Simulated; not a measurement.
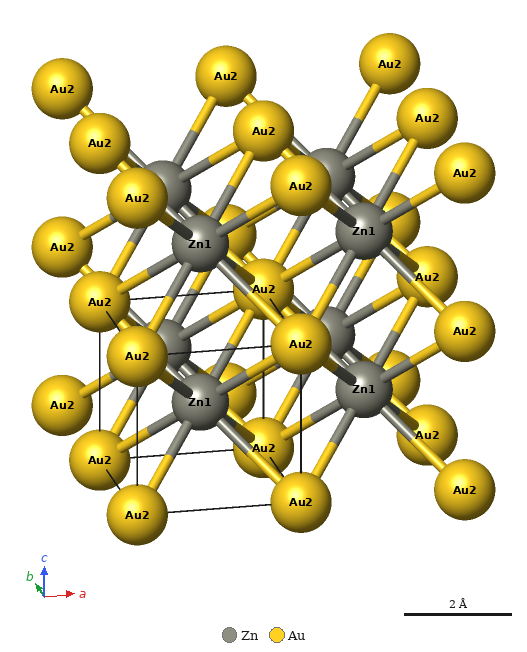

The starting point is a symmetric starting cell of ZnAu. A ball-and-stick model of the cell of the calculation, repeated 2 × 2 × 2 with one cell outlined, seen from a free direction.

All numbers below come from DFT PBE, scalar-relativistic, plane waves, PAW. Settings: plane-wave cutoff 420 eV; k-point mesh 14 × 14 × 14; occupations gaussian; smearing width 0.1 eV; no spin polarisation.

Now this is done to it. All lengths are scaled by −1.3 % (volume −3.8 %), the atoms keeping their fractional coordinates. No relaxation follows. The starting cell wasn't computed here and needn't be at equilibrium, so the pressure needn't be due to the change alone.

Input
```yaml
crystal:
  lattice:
    - [3.10690722, 0.0, 0.0]
    - [0.0, 3.10690722, 0.0]
    - [0.0, 0.0, 3.10690722]
  atoms:
    - { symbol: Zn, position: [0.5, 0.5, 0.5] }
    - { symbol: Au, position: [0.0, 0.0, 0.0] }
basis:
  ecutwfc: 420
kpoints:
  mp_grid: { grid: [14, 14, 14] }
hamiltonian:
  xc: pbe
scf:
  occupations: { method: gaussian, width: 0.1 }
output:
  forces: true
  stress: true
  eigenvalues: true
```

Run as
```bash
dft run input.yaml --threads 1 --pin off --max-ram 1331MiB --backend cpu --events-out ev --progress --plain --runs-dir out
```

Question: What does the calculation give for the changed structure?

Answer: The pressure is 10.9 GPa (not all of it need come from the change, since the unchanged cell can be under pressure at this level too). All forces vanish by symmetry. Some distances before and after: Au–Zn 2.725 → 2.691 Å. The space group stays Pm-3m (No. 221).

Timing: the PBE single point behind this (2 atoms in its input) took 3.4 s of wall time on one thread (processor not recorded). The program was a development build.
